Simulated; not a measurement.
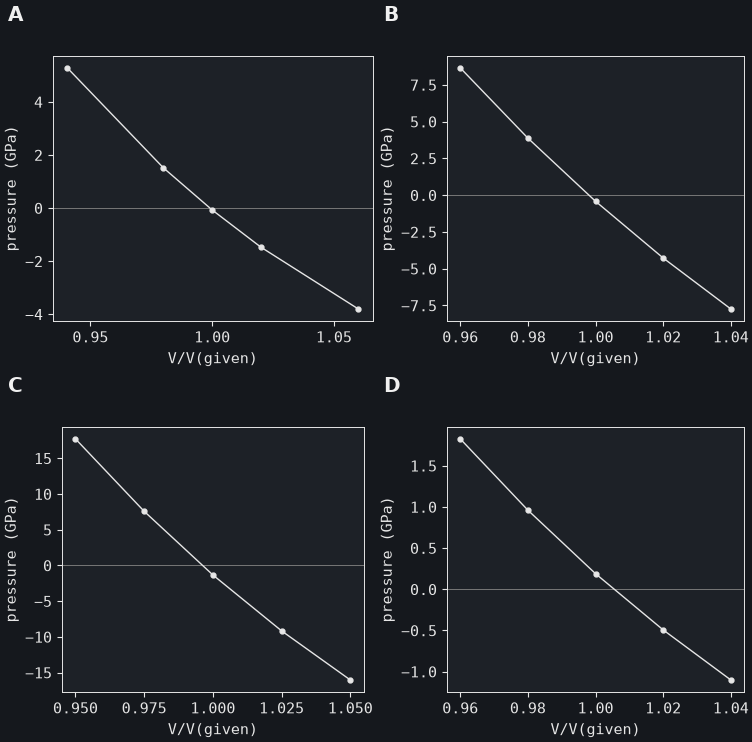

Each panel shows the pressure against V/V(given) for one of these solids: AgF, Fm-3m (No. 225), 14.9 Å³/atom; KF, Fm-3m (No. 225), 18.7 Å³/atom; TaC, Fm-3m (No. 225), 11.1 Å³/atom; TiRh, P4/mmm (No. 123), 14.7 Å³/atom.

Calculation: periodic Kohn-Sham DFT of a crystal at fixed atoms, scaled to the stated factor times the given cell; pressure positive in compression, energy less spherical unpolarised free atoms. Level: r2SCAN.

### Which panel belongs to which solid?

A is AgF (pressure from −3.802 GPa to 5.281 GPa); B is TiRh (pressure from −7.7 GPa to 8.7 GPa); C is TaC (pressure from −16.0 GPa to 17.7 GPa); D is KF (pressure from −1.102 GPa to 1.826 GPa).

For KF, limits of the calculation: PAW files made with PBE.

For TaC, limits of the calculation: PAW files made with PBE; no spin-orbit coupling on heavy atoms.

For TiRh, limits of the calculation: the atomic fractions, and in a volume scan the shape, are frozen while scaling, which makes layered, chain and framework solids too stiff.

Timing: 20 timed runs behind this (inputs of 2 atoms) needed 3.9 s to 1.7 min of wall time each (median 20 s), on one thread (processor not recorded). The program was a development build.
